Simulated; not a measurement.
Given this structure:

```
Ta N
1.0
     2.91710    0.00000    0.00000
    -1.45855    2.52628    0.00000
     0.00000    0.00000    5.91485
Ta N
2 2
Direct
  0.00000 0.00000 0.00000
  0.00000 0.00000 0.50000
  0.33333 0.66667 0.25000
  0.66667 0.33333 0.75000
```

**What crystal do these data define?**

The stoichiometry is TaN. Its lattice is primitive hexagonal, its space group P6_3/mmc (No. 194). Prototype: nickel arsenide (NiAs) type. With Z = 2, the cell contains 2 Ta, 2 N. Every Ta atom has eight Ta and six N (2.92 to 2.96 Å to Ta, 2.24 Å to N) as neighbours. N is coordinated by six Ta in a trigonal prismatic arrangement at 2.24 Å. The bonds build a three-dimensional framework.

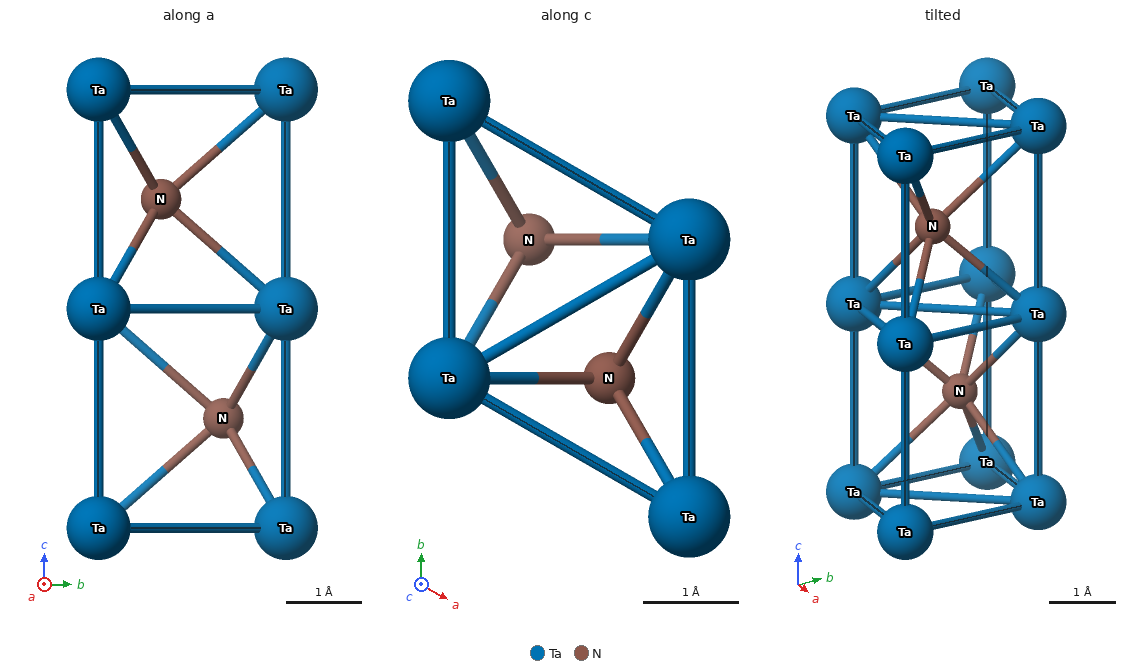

A ball-and-stick rendering, viewed along the a axis, along the c axis and slightly off an axis. One conventional unit cell is framed, with atoms on its boundary repeated.

The structure comes from a structure as deposited in the Crystallography Open Database. Earlier steps of the study may have refined or changed the cell and positions. An electronic-structure calculation with the program was run on it.

Cost: the PBE single point behind this (8 atoms in its input) took 5.4 s of wall time on 2 threads of Intel Xeon Platinum 8488C (Sapphire Rapids), with a peak memory of 0.5 GiB. Command: `dft run input.yaml --threads 2 --pin off --max-ram 5120MiB --backend cpu --events-out ev --progress --plain --runs-dir out`. The host was shared, so the time is rough. The program was a development build.
